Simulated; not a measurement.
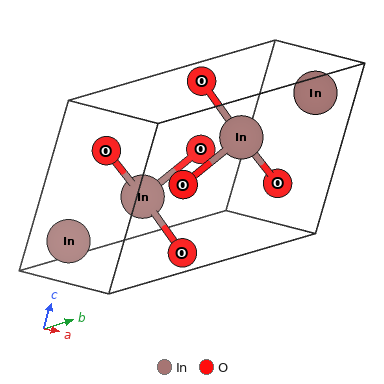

System: Hg on In in In₂O₃. The picture shows the cell.

The given structure:
```
CELL_PARAMETERS angstrom
2.78760 1.60940 4.91900
-2.78760 1.60940 4.91900
0.00000 -3.21890 4.91900
ATOMIC_POSITIONS crystal
In 0.64280 0.64280 0.64280
In 0.85720 0.85720 0.85720
In 0.35720 0.35720 0.35720
In 0.14280 0.14280 0.14280
O 0.04660 0.75000 0.45340
O 0.75000 0.45340 0.04660
O 0.45340 0.04660 0.75000
O 0.95340 0.25000 0.54660
O 0.54660 0.95340 0.25000
O 0.25000 0.54660 0.95340
```

Calculation: plane-wave DFT with PAW datasets, no spin-orbit coupling: charge states of a defect in a supercell, each relaxed, energies with the Fermi level at the host's valence band top, point-charge and alignment terms added, levels over that top; states with a carrier in a band of the host get no energy and no level, and a charge is named only where none of them lies lower; host gap over the whole zone. Level: PBE.

- host atoms in supercell: 40
- wave cutoff: 420 eV
- k mesh: 2×2×2
- k shift: (0.5, 0.5, 0.5) (mesh steps)
- xc grid: 2
- gaussian smearing: 0.02 eV
- start displacement: 0 Å
- electrons started on: no chosen atoms
- host gap: 0.962 eV

What does the calculation give for the formation energy of each charge state against the Fermi level?

The stable charge changes at 0.61 eV (0/−1) above the valence band top. Of the charges run, the lowest is 0 at the valence band top, 0 at mid-gap and −1 at the conduction band bottom, 0.96 eV higher. With the Fermi level at mid-gap the formation energy is 4.6 eV against the elements' standard states.

| charge | formation energy with the Fermi level at the valence band top (eV) |
| --- | --- |
| 0 | 4.59 |
| −1 | 5.20 |

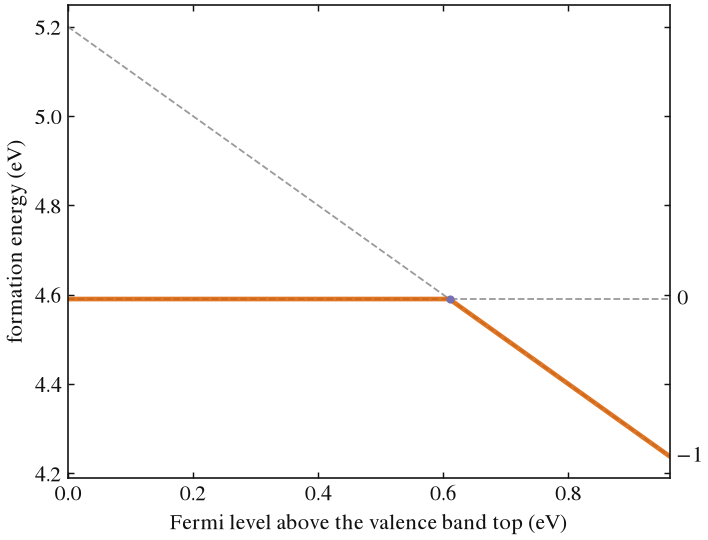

The thick line follows the lowest charge state; the axis spans the host's computed gap.

Caveats: no random start, atoms held to the supercell's symmetry; potential alignment in doubt; small supercell.

Wall times with 40 atoms in the input: PBE single point, 3.2 s; PBE relaxation (2 runs), 40 to 74 s each. They ran on 8 threads of Arm Neoverse V2. Launch command: `dft run input.yaml --threads 8 --pin off --max-ram 16384MiB --backend cpu --events-out ev --progress --plain --runs-dir out`. Each time covers all that its run computed. The machines were shared, so the times are rough. The program was a development build.
